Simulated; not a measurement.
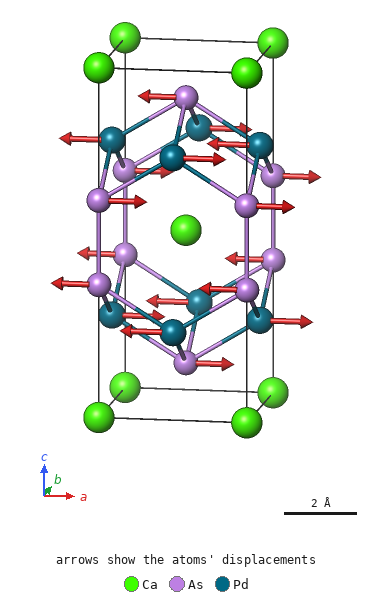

One vibrational mode of a crystal of CaAs2Pd2 at the zone centre. The red arrows are the displacements of the atoms (eigenvector over the root of the mass), of arbitrary overall length and sign. A ball-and-stick model of the conventional cell (2 times the calculation's cell), seen slightly off an axis. Lengths and directions refer to the drawn axes. Only the shorter bonds are drawn.

These are results of DFT LDA, scalar-relativistic, plane waves, PAW, not measurements. (plane-wave cutoff 420 eV; k-point mesh 12 × 12 × 12; occupations fermi dirac; smearing width 0.15 eV; no spin polarisation)

The frequencies depend somewhat on the k-mesh and the smearing.

Question: Give the symmetry, activity and frequency of this mode.

Answer: This is the E_g mode (doubly degenerate; one member of the set is drawn) at 42 cm⁻¹, the lowest optical level, Raman-active by symmetry. The Ca atoms stay at rest; atoms of one kind move against one another, with no net shift of any sublattice; the kinetic energy is shared as Pd 63 %, As 37 %.

The LDA phonon run behind this took 8.1 min of wall time on 2 threads of Intel Xeon Platinum 8175M (Skylake/Cascade Lake), with a peak memory of 3.3 GiB. The command was `dft run input.yaml --threads 2 --pin off --max-ram 6144MiB --backend cpu --events-out ev --progress --plain --runs-dir out`. The host was shared with other jobs. The program was a development build.
